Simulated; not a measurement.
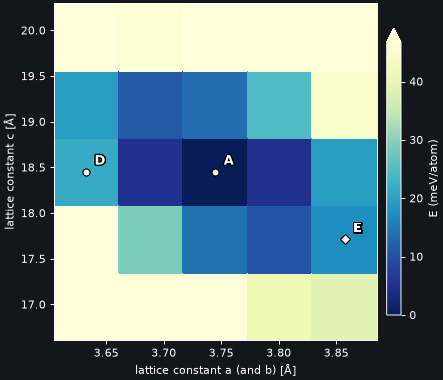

BaSrO₂ (R-3m, No. 166; 4 atoms in the cell). The energy is mapped over the lattice constants a and c of the conventional cell. Coordinates scanned: (1) lattice constant a (and b); (2) lattice constant c. Nothing is relaxed (fractional coordinates fixed). The scan uses a 5 × 5 grid. Points are written as (first, second). Energies are in meV/atom, from the lowest grid point. Computed with DFT PBEsol, scalar-relativistic, plane waves, PAW. Settings: cutoff 520 eV, k-mesh 9×9×9, gaussian smearing 0.05 eV, no spin polarisation.

In the figure: one coloured cell a grid point, one colour for all values above the top of the scale, lettered points.

Is A the lowest point of the computed grid?

Answer. Yes. A, at (3.745 Å, 18.45 Å), has the lowest energy of the grid.

Rank the lettered points by energy, lowest first.

Answer. A (0 meV/atom), E (17 meV/atom), D (22 meV/atom).

Timing: the run behind this (4 atoms in its input) needed 5 min on one thread of Arm Neoverse V1. Command: `dft run input.yaml --threads 1 --pin off --max-ram 2048MiB --backend cpu --events-out ev --progress --plain --runs-dir out`. The host was shared, so the time is rough. The program was a development build.
